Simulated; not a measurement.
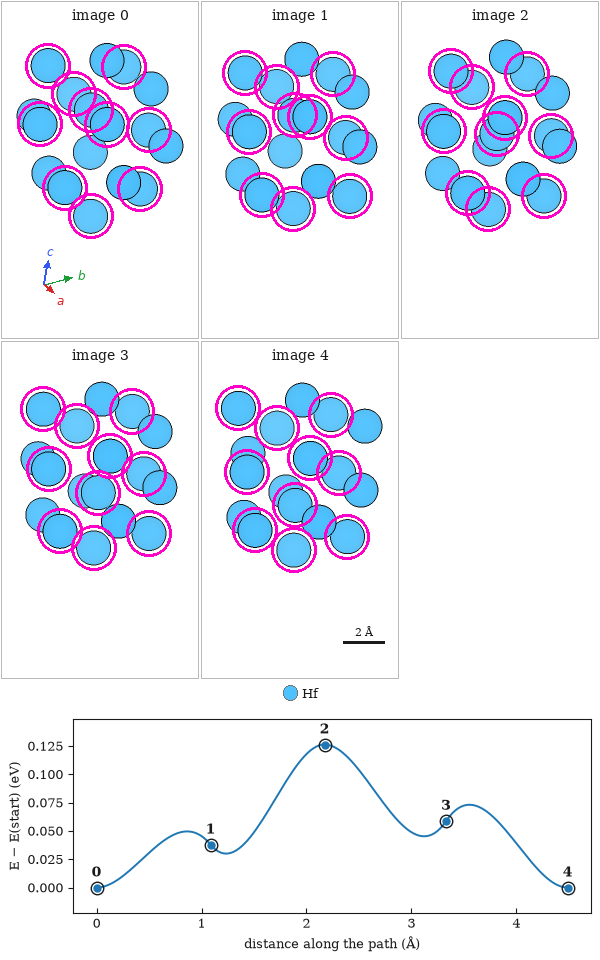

NEB run on a defect cell of composition Hf with a Hf vacancy (7 atoms in the cell). Images are numbered from 0 (start) to 4 (end). The picture is a spheres-only view of the atoms within 4.4 Å of the middle of the path, seen slightly off an axis. The atoms that move most are ringed.

Computed with an electronic-structure code, DFT, PAW plane waves, PBE.

The input:
```yaml
crystal:
  lattice:
    - [0.0, 4.499144, 4.499144]
    - [4.499144, 0.0, 4.499144]
    - [4.499144, 4.499144, 0.0]
  atoms:
    - { symbol: Hf, position: [0.00220708, -0.00079916, 0.0005456] }
    - { symbol: Hf, position: [-0.00061233, -0.0020187, 0.4999662] }
    - { symbol: Hf, position: [0.00021823, 0.49970041, 0.49534884] }
    - { symbol: Hf, position: [0.50433595, 0.00074542, -0.00202609] }
    - { symbol: Hf, position: [0.49813717, 0.00540945, 0.49914408] }
    - { symbol: Hf, position: [0.49667539, 0.50859659, -0.004649] }
    - { symbol: Hf, position: [0.50510037, 0.49731619, 0.49966825] }
kpoints:
  mp_grid: { grid: [3, 3, 3] }
magnetization:
  spin_polarized: false
scf:
  occupations: { method: fermi_dirac, width: 0.05 }
hamiltonian:
  pseudopotentials: { kind: paw }
  xc: pbe
basis:
  ecutwfc: 420
neb:
  images: 3
  relax_end_points: true
  climbing: true
  f_tol: 0.05
  max_iterations: 40
  order_check: false
  final_atoms:
    - { symbol: Hf, position: [0.00220708, -0.00079916, 0.0005456] }
    - { symbol: Hf, position: [-0.00061233, -0.0020187, 0.4999662] }
    - { symbol: Hf, position: [0.00021823, 0.49970041, 0.49534884] }
    - { symbol: Hf, position: [0.50433595, 0.00074542, -0.00202609] }
    - { symbol: Hf, position: [0.49813717, 0.00540945, 0.49914408] }
    - { symbol: Hf, position: [0.49667539, 0.50859659, -0.004649] }
    - { symbol: Hf, position: [0.995431, 0.50196648, -0.00169396] }
```

Run as
```bash
dft run input.yaml --threads 4 --pin off --max-ram 8192MiB --backend cpu --events-out ev --progress --plain --runs-dir out
```

Question: Describe the mechanism and the energy profile.

Answer: The barrier is about 0.126 eV in both directions, with image 2 at the top; the ends have the same energy. A Hf atom travels furthest, 2.85 Å from end to end, along [1 0 −1], on a path that bends up to 0.22 Å away from the straight line. At the highest image its nearest neighbour (Hf) is 2.88 Å away, against 3.04 Å at the start, and the surrounding atoms stand up to 0.58 Å off the mean of their end positions. The band is converged.

Limits of the set-up: the periodic images lie only 6.4 Å apart, so the values are limited by the cell's size.

Cost: 8.8 min on 4 threads of Arm Neoverse V2, on a shared host, peak memory 1.5 GiB.
